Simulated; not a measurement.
# Single-point calculation of Si$_{4}$C$_{4}$N (part 3 of 3)

Continued. System: Si$_{4}$C$_{4}$N (slab, 9 atoms in the cell). Method: DFT LDA, scalar-relativistic, plane waves, PAW, PAW set soft_1, spin-polarised; cutoff 420 eV, 9×6×1 k-mesh, Gaussian smearing of 0.05 eV, collinear spins. The structure derives from an entry of the Crystallography Open Database.

Geometry of the input (Å; fractional positions):
```
3.0563  0.0000  0.0000
0.0000  5.0163  0.0000
0.0000  0.0000  20.4250
Si 0.0000  0.9954  0.1958
C  0.0000  0.6196  0.1958
Si 0.5000  0.4954  0.2390
C  0.5000  0.1196  0.2390
Si 0.5000  0.9933  0.3292
C  0.5000  0.6245  0.3295
Si 0.0000  0.4657  0.3562
C  0.0000  0.1236  0.3635
N  0.2500  0.3736  0.4433
```

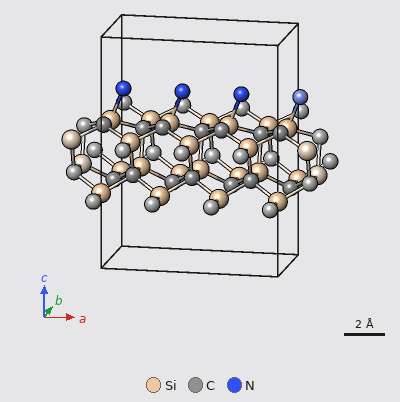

The structure (ball-and-stick view of the 3 × 1 repeat of the cell, with the vacuum cut short, seen slightly off an axis; neighbours outside the cell are drawn fainter).

**Output, continued**
```
--- Forces (eV/Å), atoms counted from 1 ---
  atom   1  Si    -0.01532313    -2.14938245     1.85261757
  atom   2  C     -0.00299037     1.27458078     1.31462939
  atom   3  Si     0.06422806     1.01026137    -2.19937040
  atom   4  C      0.17303900     0.29612069    -0.64958115
  atom   5  Si    -0.19963541    -1.05310676     0.10881020
  atom   6  C      0.29047217    -0.02164400    -1.62903133
  atom   7  Si     0.80109520     1.96268740     3.88304625
  atom   8  C      0.98315452    -0.62845798     0.51059892
  atom   9  N     -2.09403815    -0.69104571    -3.19157736
  max |Σ_I F_I| component: 1.42e-4 eV/Å
--- Band table (eV; the first three rows and the last of 56) ---
  k-point 0 ↑: bands = ["-17.5608", "-15.9154", "-14.3598", "-13.6355", "-12.0376", "-10.5665", "-9.3292", "-7.8796", "-6.1984", "-5.5957", "-5.2063", "-4.1916", "-3.7961", "-3.5333", "-3.3781", "-2.9589", "-2.4498", "-2.1740", "-1.9986", "-0.9591", "-0.2828", "1.4927", "2.3144", "2.5830", "3.3416", "4.1687", "4.6498", "4.7153", "4.9810"]
  k-point 1 ↑: bands = ["-17.4447", "-15.8568", "-14.4848", "-13.9699", "-12.4075", "-9.8483", "-9.1972", "-7.3700", "-6.6587", "-5.4867", "-4.9966", "-4.1562", "-4.0385", "-3.6762", "-3.3813", "-2.9593", "-2.4741", "-2.3072", "-2.1977", "-0.9816", "-0.3160", "1.5292", "2.0743", "2.7144", "3.4395", "4.1118", "4.4844", "4.8170", "5.2043"]
  k-point 2 ↑: bands = ["-17.1294", "-15.7941", "-15.0338", "-14.0806", "-13.0555", "-8.9049", "-8.4023", "-7.3892", "-6.1497", "-5.2774", "-5.1090", "-4.5956", "-4.2292", "-3.8649", "-3.5553", "-3.2243", "-2.6475", "-2.4650", "-2.2876", "-1.2441", "-0.3462", "1.7676", "2.1200", "3.0118", "3.6537", "3.8774", "4.1319", "4.9293", "5.1827"]
  k-point 27 ↓: bands = ["-15.0861", "-14.2097", "-13.0839", "-12.5322", "-12.1988", "-9.8362", "-9.2959", "-9.0522", "-7.8880", "-7.2974", "-6.6965", "-6.1134", "-5.6392", "-4.9254", "-4.3899", "-3.8138", "-2.8781", "-2.5080", "-1.4097", "-0.8652", "-0.0453", "1.6469", "2.2849", "3.0885", "3.5645", "4.1465", "4.9861", "5.5635", "5.9270"]
--- Löwdin populations: 9 sites ---
  site symbol       q [e]    m [muB]
     0     Si      3.1187     0.0234
     1      C      4.7920    -0.0205
     2     Si      3.0367     0.0042
     3      C      4.8833    -0.0142
     4     Si      2.9343     0.0107
     5      C      4.9269     0.0448
     6     Si      2.8878    -0.0356
     7      C      4.7178    -0.1489
     8      N      5.2530     1.1350
  spilling = 0.012150 (of n_electrons = 37.000000)
```

**File populations.tsv**
```
# site	symbol	l	j	q_up	q_dn
# orbitals = lowdin
# n_electrons = 37.000000
# spilling = 0.012150
0	Si	0_3S	-	0.545812	0.543378
0	Si	1_3P	-	1.025225	1.004242
1	C	0_2S	-	0.607978	0.611084
1	C	1_2P	-	1.777766	1.795146
2	Si	0_3S	-	0.484161	0.483546
2	Si	1_3P	-	1.036301	1.032700
3	C	0_2S	-	0.583490	0.586907
3	C	1_2P	-	1.851058	1.861872
4	Si	0_3S	-	0.469600	0.466166
4	Si	1_3P	-	1.002900	0.995646
5	C	0_2S	-	0.571626	0.566739
5	C	1_2P	-	1.914211	1.874301
6	Si	0_3S	-	0.454869	0.458386
6	Si	1_3P	-	0.971215	1.003310
7	C	0_2S	-	0.566497	0.580644
7	C	1_2P	-	1.717950	1.852717
8	N	0_2S	-	0.933535	0.923375
8	N	1_2P	-	2.260474	1.135609
```

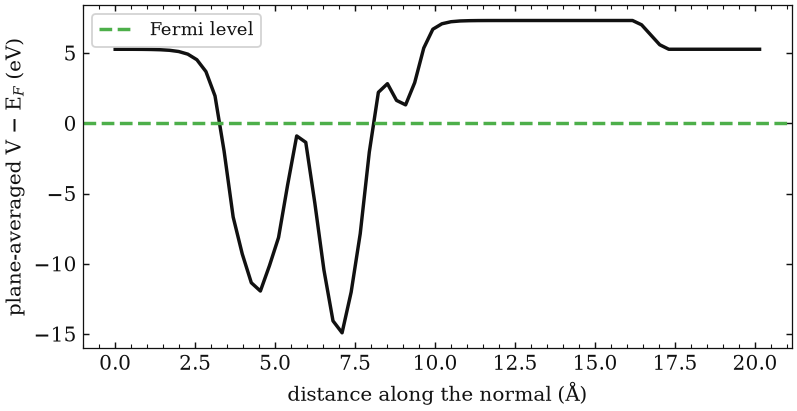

Plane average of the electrostatic potential energy of an electron across the cell, from the Fermi level. The vacuum level lies 7.32 eV above the Fermi level on the upper side and 5.27 eV on the lower.

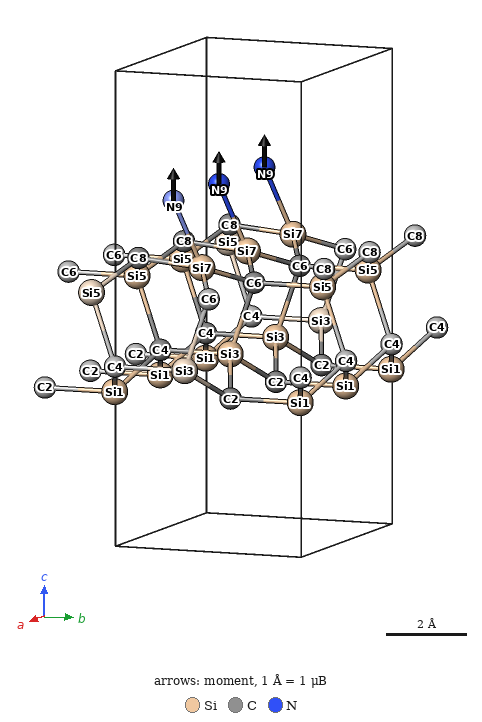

Magnetic moments of the sites as black arrows (ball-and-stick view of the 2 × 1 repeat of the cell, with the vacuum cut short, seen slightly off an axis; neighbours outside the cell are drawn fainter; atoms are numbered from 1 in the order of the input); small moments hardly show. The run is collinear, so the axis drawn is arbitrary. Site moments: N9 (0.84 μB); C8 (−0.07 μB). They are counted near the atoms and needn't add up to the moment of the cell.

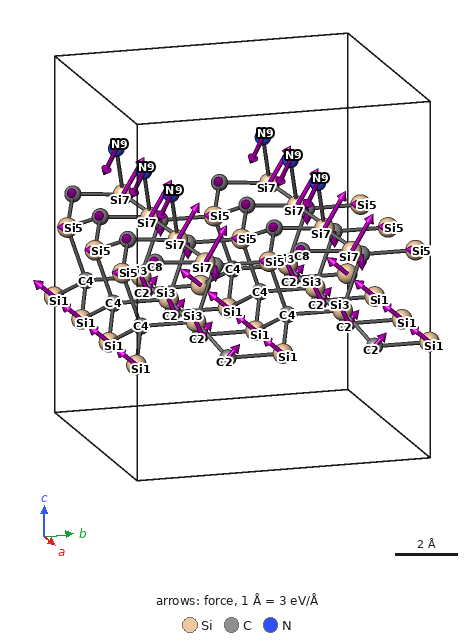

Forces on the atoms as pink arrows (ball-and-stick view of the 3 × 2 repeat of the cell, with the vacuum cut short, seen slightly off an axis; atoms are numbered from 1 in the order of the input). The largest act on Si7 (4.42 eV/Å); N9 (3.88 eV/Å); Si1 (2.84 eV/Å); Si3 (2.42 eV/Å), among others. The geometry is not a stationary point of this energy.

**Key numbers**

```csv
quantity,value
outcome,converged
electrons treated,37
free energy,−3772.7086 eV
"work function, top face",7.32 eV
"work function, bottom face",5.27 eV
Fermi energy,−1.772 eV
gap on the k-point mesh,0.18 eV
net moment of the cell,1.00 μB
integrated absolute moment,1.39 μB
work function (upper face),7.32 eV
largest force (length of the vector),4.424 eV/Å
wall time,86 s
peak memory,0.73 GiB
```

Warnings of the run: the PAW datasets were made with another functional.

Hardware used: one thread of Intel Xeon Platinum 8488C (Sapphire Rapids). The host was shared, and the program was a development build.
